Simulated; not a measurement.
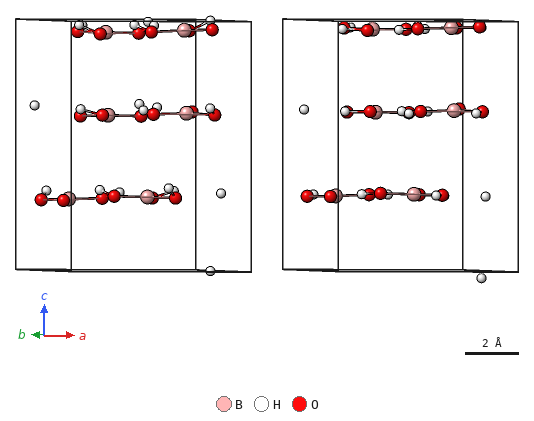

Two geometries of solid BH3O3 (set up in P3_2), drawn at one scale. One is the start of a relaxation, the other its converged end. Style: polyhedral. Shown: the cell of the calculation, from a free direction.

Computed with an electronic-structure code, DFT, PBE, plane-wave PAW, default files, scalar-relativistic. Settings: plane-wave cutoff 420 eV; k-point mesh 3 × 3 × 2; occupations fermi dirac; smearing width 0.02 eV; no spin polarisation; atoms relaxed in a fixed cell; force threshold 0.02 eV/Å; at most 60 steps.

Q: Which geometry has the lower energy?

A: The right one is the relaxed one. After 5 geometry steps the energy has fallen by 116 meV per atom. The largest force component goes from 4.5 to 0.0092 eV/Å. The largest moves, 0.33 Å, are those of H atoms. By element the largest moves are H 0.33 Å, O 0.15 Å, B 0.12 Å. The lattice vectors keep their values. Some distances before and after: H–O 0.903 → 0.998 Å, H–O 0.926 → 0.997 Å, B–O 1.351 → 1.377 Å. Among the angles between lasting bonds that change: B–O–H 107.2° → 114.2°, B–O–H 108.4° → 114.3°, B–O–H 116.6° → 114.4°. The space group stays P3_2 (No. 145). Cost: 3.5 min on 1 thread of Arm Neoverse V1, on a shared host, peak memory 0.76 GiB.
